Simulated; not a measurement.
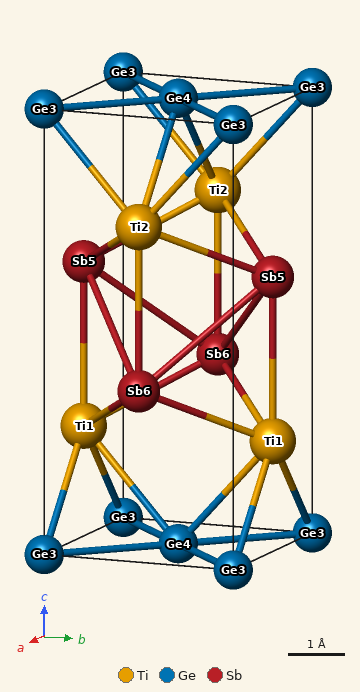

Reference structure: a crystal of TiGeSb (set up in P4/nmm). A ball-and-stick model of the cell of the calculation, seen slightly off an axis.

Theory: DFT PBEsol, scalar-relativistic, plane waves, PAW. (plane-wave cutoff 420 eV; occupations gaussian; smearing width 0.1 eV; no spin polarisation) The k-mesh is chosen for each cell (10×10×6, 10×10×4).

The variant: Every titanium atom is replaced by zirconium, which gives ZrGeSb. Cell and atoms are relaxed again (to zero pressure within 0.1 GPa, forces under 0.01 eV/Å).

> What is the effect?

The volume per atom goes from 18.33 to 20.56 Å³. The volume changes by +12.2 %, with a = b 3.674 → 3.788 Å (+3.1 %), c 8.146 → 8.596 Å (+5.5 %). The space group stays P4/nmm (No. 129).

Drawn alike, the variant:

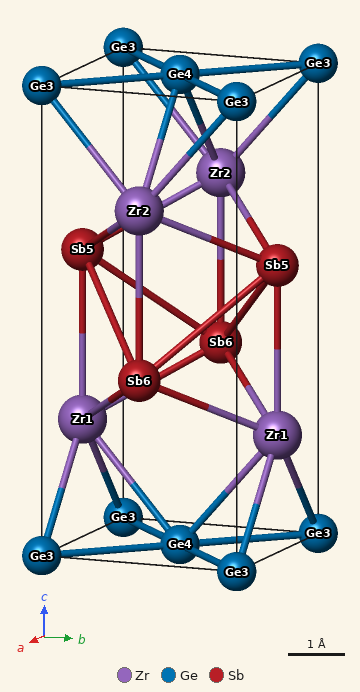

Cost: of two of the runs behind this (PBEsol cell relaxation; inputs of 6 atoms), the shorter took 2.3 min of wall time and the longer 3.3 min, on one thread of Arm Neoverse V1 or Arm Neoverse V2. The hosts were shared, so the times are rough. The program was a development build.
